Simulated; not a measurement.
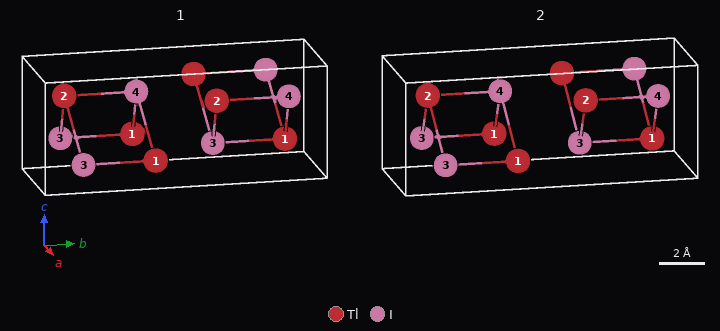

Two geometries of solid TlI (built on the TlI-type type): one is the relaxed structure, the other was perturbed away from it. A ball-and-stick model of the conventional cell (2 times the calculation's cell), seen slightly off an axis. Lengths and directions refer to the drawn axes.

Method: DFT r2SCAN, scalar-relativistic, plane waves, PAW. Settings: plane-wave cutoff 500 eV; k-point mesh 6 × 6 × 4; occupations gaussian; smearing width 0.05 eV; no spin polarisation.

Which one is perturbed?

Answer. Structure 2 is the perturbed one. The volume is changed by +6.6 %. The cell's shape and the atoms are relaxed at that volume. The volume changes by +6.6 %, with a 4.683 → 4.791 Å (+2.3 %), b 13.077 → 13.551 Å (+3.6 %), c 5.264 → 5.292 Å (+0.5 %). The largest moves relative to the cell, 0.10 Å, are those of Tl1 and Tl2. Tl1 goes along −b. Largest moves by element: Tl 0.10 Å, I 0.01 Å. Near-neighbour distances before and after: I–Tl 3.541 → 3.580 Å, I–Tl 3.348 → 3.362 Å. The space group stays Cmcm (No. 63). Energy change: +7.1 meV per atom. Pressure: −0.1 GPa before, −0.8 GPa after.

Limits of the set-up: without a dispersion correction the spacing of layers or molecules that only dispersion holds together is unreliable.

Time and hardware: of two timed runs behind this (r2SCAN fixed-volume relaxation; inputs of 4 atoms), the shorter took 37 s of wall time and the longer 56 s, on 4 threads of Intel Xeon Platinum 8259CL (Skylake/Cascade Lake). Launch command: `dft run input.yaml --threads 4 --pin off --max-ram 7168MiB --backend cpu --events-out ev --progress --plain --runs-dir out`. The hosts were shared, and the program was a development build.
